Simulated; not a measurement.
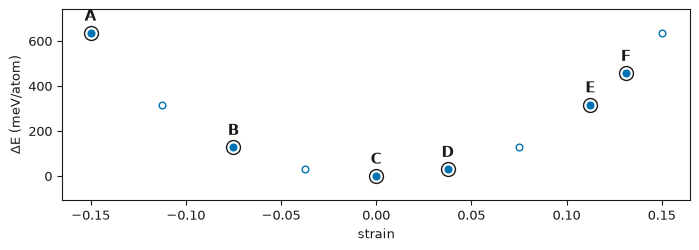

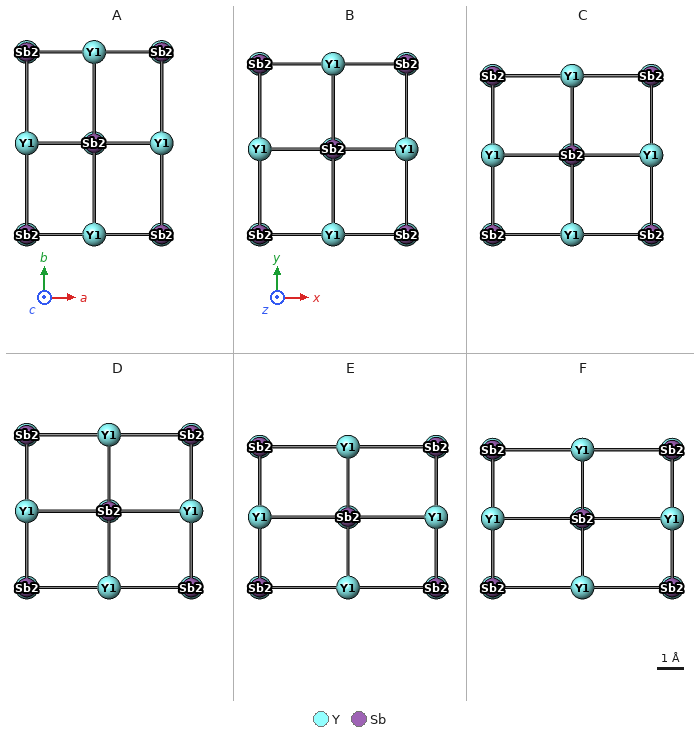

A scan of crystalline YSb (Fm-3m): the cell is strained along x and oppositely along y, with the atoms kept at their fractional coordinates. x, y and z are the Cartesian axes of the input. The lettered frames are marked on the plot. Hollow markers are points alike by symmetry, not computed again. A ball-and-stick model of the conventional cell (4 times the calculation's cell), seen along the c axis. Lengths and directions refer to the drawn axes.

Level of theory: DFT LDA, scalar-relativistic, plane waves, PAW. Settings: plane-wave cutoff 420 eV; k-point mesh 14 × 14 × 14; occupations gaussian; smearing width 0.15 eV; no spin polarisation. Energies (free energies at the smearing named) are counted from the cell as listed in its source, which wasn't relaxed.

Question: Describe the profile.

Answer: Of the computed points the lowest is at the strain 0.00, 0 meV/atom. At the ends of the scan the energy is 636 meV/atom (−0.15) and 636 meV/atom (0.15). The unrelaxed reference is under a pressure of −3.9 GPa. The distortion takes the space group from Fm-3m to Fmmm. At the strain −0.15 the cell of the drawing goes a 6.190 → 5.261 Å, b 6.190 → 7.119 Å.

Cost: 6 of the runs behind this (LDA single point; inputs of 2 atoms) took 4.4 to 17 s of wall time each (median 16 s), on one thread (processor not recorded). The program was a development build.
